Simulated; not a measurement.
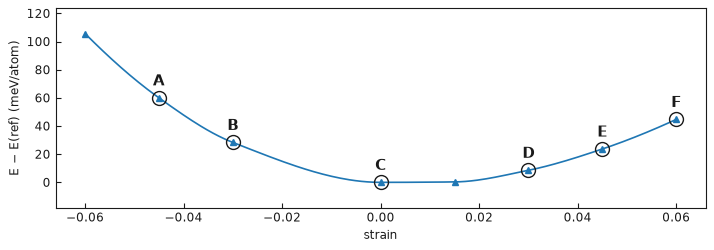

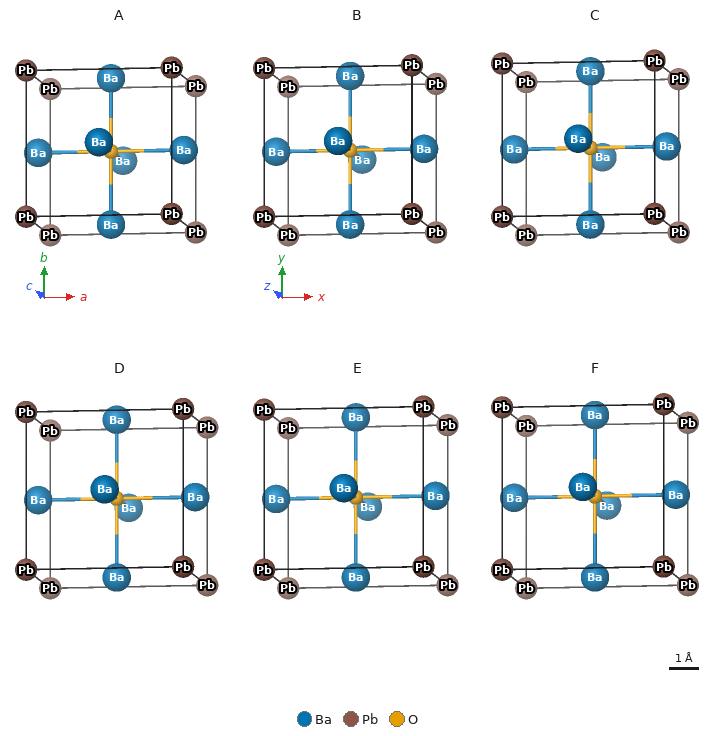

A scan of crystalline Ba₃PbO (Pm-3m): the cell is strained equally along x and y, with the atoms kept at their fractional coordinates. x, y and z are the Cartesian axes of the input. The lettered frames are marked on the plot. Style: ball-and-stick. Shown: the cell of the calculation, along the c axis, with a slight tilt.

These are results of DFT r2SCAN, scalar-relativistic, plane waves, PAW, not measurements. (plane-wave cutoff 500 eV; k-point mesh 10 × 10 × 10; occupations gaussian; smearing width 0.15 eV; no spin polarisation). Energies (free energies at the smearing named) are counted from the cell as listed in its source, which wasn't relaxed.

> Read off the main features of the energy profile.

Of the computed points the lowest is at the strain 0.00, 0.0 meV/atom. At the ends of the scan the energy is 105.7 meV/atom (−0.06) and 44.7 meV/atom (0.06). The unrelaxed reference is under a pressure of 0.7 GPa, which tilts the curve. The distortion takes the space group from Pm-3m to P4/mmm. At the strain −0.06 the cell of the drawing goes a 5.459 → 5.131 Å, b 5.459 → 5.131 Å.

Time and hardware: 8 of the runs behind this (r2SCAN single point; inputs of 5 atoms) took 67 s to 1.7 min of wall time each (median 79 s), on one thread of Arm Neoverse V1 or Arm Neoverse V2. Launch command: `dft run input.yaml --threads 1 --pin off --max-ram 2560MiB --backend cpu --events-out ev --progress --plain --runs-dir out`. The hosts were shared, so the times are rough. The program was a development build.
